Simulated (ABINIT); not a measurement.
# GaAs: geometry relaxation (part 3 of 3)

Continued. System: GaAs (2 atoms in the cell). Method: Kohn-Sham DFT of a periodic cell, PBE, PseudoDojo NC SR PBE v0.5 stringent, no spin polarisation (ABINIT 10.8.3); cutoff 1442.2 eV, 6×6×6 k-mesh, fermi-dirac of 0.05 eV. The structure derives from an entry of the Crystallography Open Database.

Geometry of the input (Å; fractional positions):
```
0.0000  2.8268  2.8268
2.8268  0.0000  2.8268
2.8268  2.8268  0.0000
As 0.7500  0.7500  0.7500
Ga 0.0000  0.0000  0.0000
```

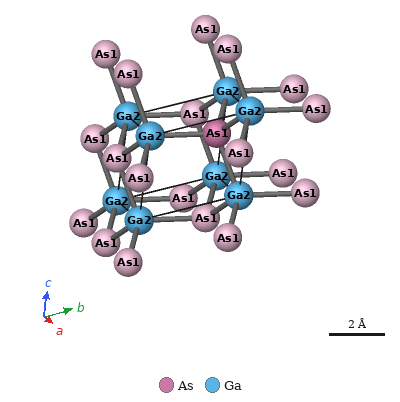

Figure 1. The geometry at step 2 of the log (ball-and-stick view of the cell of the calculation, seen slightly off an axis; neighbours outside the cell are drawn fainter; atoms are numbered from 1 in the order of the input).

Trajectory as extended XYZ (Å, eV, eV/Å), 5 frames, from step=0 to step=4
```
2
Lattice="0.0000 2.8268 2.8268 2.8268 0.0000 2.8268 2.8268 2.8268 0.0000" Properties=species:S:1:pos:R:3:forces:R:3 step=0 energy=-15064.44253
As    4.2403    4.2403    4.2403    0.0000   0.0000   0.0000
Ga    0.0000    0.0000    0.0000    0.0000   0.0000   0.0000
2
Lattice="0.0000 2.8364 2.8364 2.8364 0.0000 2.8364 2.8364 2.8364 0.0000" Properties=species:S:1:pos:R:3:forces:R:3 step=1 energy=-15064.45086
As    4.2546    4.2546    4.2546    0.0000   0.0000   0.0000
Ga    0.0000    0.0000    0.0000    0.0000   0.0000   0.0000
2
Lattice="0.0000 2.8684 2.8684 2.8684 0.0000 2.8684 2.8684 2.8684 0.0000" Properties=species:S:1:pos:R:3:forces:R:3 step=2 energy=-15064.46412
As    4.3026    4.3026    4.3026    0.0000   0.0000   0.0000
Ga    0.0000    0.0000    0.0000    0.0000   0.0000   0.0000
2
Lattice="0.0000 2.8736 2.8736 2.8736 0.0000 2.8736 2.8736 2.8736 0.0000" Properties=species:S:1:pos:R:3:forces:R:3 step=3 energy=-15064.46438
As    4.3104    4.3104    4.3104    0.0000   0.0000   0.0000
Ga    0.0000    0.0000    0.0000    0.0000   0.0000   0.0000
2
Lattice="0.0000 2.8734 2.8734 2.8734 0.0000 2.8734 2.8734 2.8734 0.0000" Properties=species:S:1:pos:R:3:forces:R:3 step=4 energy=-15064.46438
As    4.3101    4.3101    4.3101    0.0000   0.0000   0.0000
Ga    0.0000    0.0000    0.0000    0.0000   0.0000   0.0000
```

Results in brief

| quantity | value |
| --- | --- |
| outcome | converged |
| space group (tolerance 0.01 Å) | F-43m (216) |
| electrons treated | 44 |
| free energy | −15064.4644 eV |
| Fermi energy | 5.248 eV |
| gap on the k-point mesh | 0.16 eV |
| pressure | 0.00 GPa |
| final volume | 47.45 Å³ |
| largest force (length of the vector) at the end | under 0.001 eV/Å |
| final cell | a = 4.064 Å, b = 4.064 Å, c = 4.064 Å, α = 60.00°, β = 60.00°, γ = 60.00° |
| hardware | 1 thread of Arm Neoverse V1, 24 GiB of memory available, shared host |
| wall time | 11 min |
| peak memory | 0.15 GiB |
